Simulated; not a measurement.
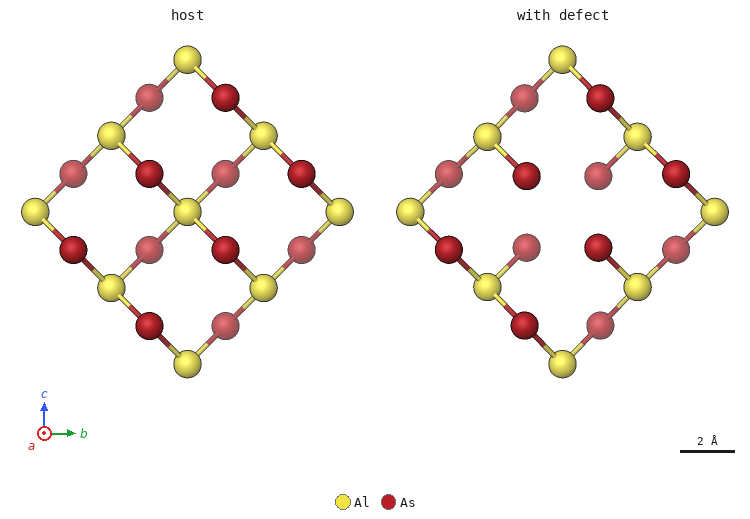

Left: perfect AlAs. Right: the same region with one point defect, after relaxing the atoms in a supercell of 32 sites. A ball-and-stick model of the atoms within 6.0 Å of one point, in a slice 4.2 Å thick across the line of sight, seen along the a axis.

Level of theory: DFT PBE, scalar-relativistic, plane waves, PAW. Settings: plane-wave cutoff 420 eV; k-point mesh 1 × 1 × 1; occupations gaussian; smearing width 0.01 eV; collinear spin. The cell is small and the k-mesh coarse, so the numbers are rough. A uniform background neutralises the charged cell. The axes drawn are those of the host's conventional cell.

Question: What kind of defect was made?

Answer: An aluminium atom is taken out (a vacancy).

The charge state of the cell is −2.

Question: What does the relaxation do around it?

Answer: Around the empty Al site the host had 4 As at 2.48 Å; after relaxation the nearest atoms are 4 As at 2.33 Å. Of the host's atoms, an arsenic atom moves furthest from its site, by 0.15 Å.

Wall-clock times, where recorded: PBE single point (32 atoms), 4.2 s; PBE relaxation (31 atoms), 23 s. They ran on 4 threads of Intel Xeon Platinum 8375C (Ice Lake). This isn't a like-for-like benchmark. The machines were shared, and the program was a development build.
